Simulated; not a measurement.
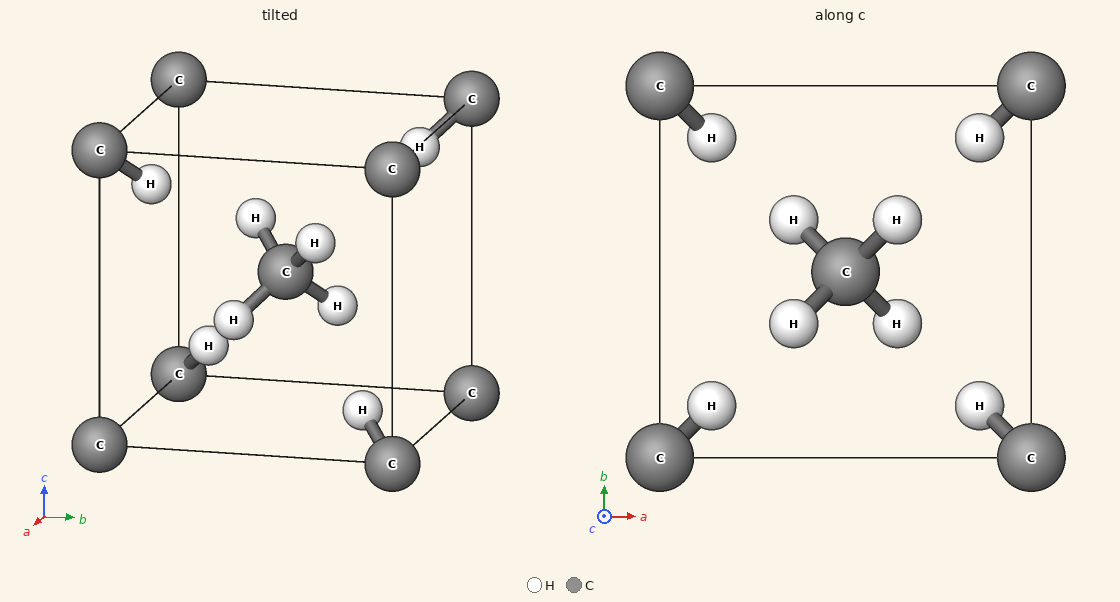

The crystal in a ball-and-stick representation, seen slightly off an axis and along the c axis. One conventional unit cell is framed, with atoms on its boundary repeated.

H$_{4}$C, space group I-43m (No. 217), a = 4.505 Å, b = 4.505 Å, c = 4.505 Å, α = 90.00°, β = 90.00°, γ = 90.00°. Starting structure: a structure listed in the Materials Project. Earlier steps of the study, as a rule a relaxation of our own, may have changed the cell and positions, so they can lie some per cent off the listed ones. It went into a calculation with the program.

This one geometry was computed with an electronic-structure code (DFT, plane waves, PAW) at three levels of theory: PBE, HSE06 and r2SCAN.

Q: Which level gives the highest pressure at this volume, and what does that say about its equilibrium volume?

A: Highest: PBE (2.0 GPa), which points to the largest equilibrium volume. Lowest, with the smallest volume: r2SCAN (0.2 GPa). Levels within 0.5 GPa of each other can't be told apart.

Q: How does the band gap change with the level of theory?

A: PBE: a gap of 7.95 eV, direct; r2SCAN: a gap of 8.50 eV, direct; HSE06: a gap of 9.46 eV, direct.

Q: Collect the results in a table.

A:
| level | cutoff (eV) | k-mesh of the run's cell | gap (eV) | pressure (GPa) |
| --- | --- | --- | --- | --- |
| PBE | 420 | 8×8×8 | 7.95 | 2.0 |
| HSE06 | 420 | 4×4×4 | 9.46 | 0.7 |
| r2SCAN | 500 | 8×8×8 | 8.50 | 0.2 |

Gaps are taken on the k-mesh, the band path or extra points of each run.

Wall times with 5 atoms in the input: PBE single point, 0.69 s; r2SCAN single point, 1.3 s; HSE06 single point, 5 s. They ran on 4 threads of Arm Neoverse V1. Launch command: `dft run input.yaml --threads 4 --pin off --max-ram 4608MiB --backend cpu --events-out ev --progress --plain --runs-dir out`. This isn't a like-for-like benchmark. The hosts were shared, so the times are rough. The program was a development build.
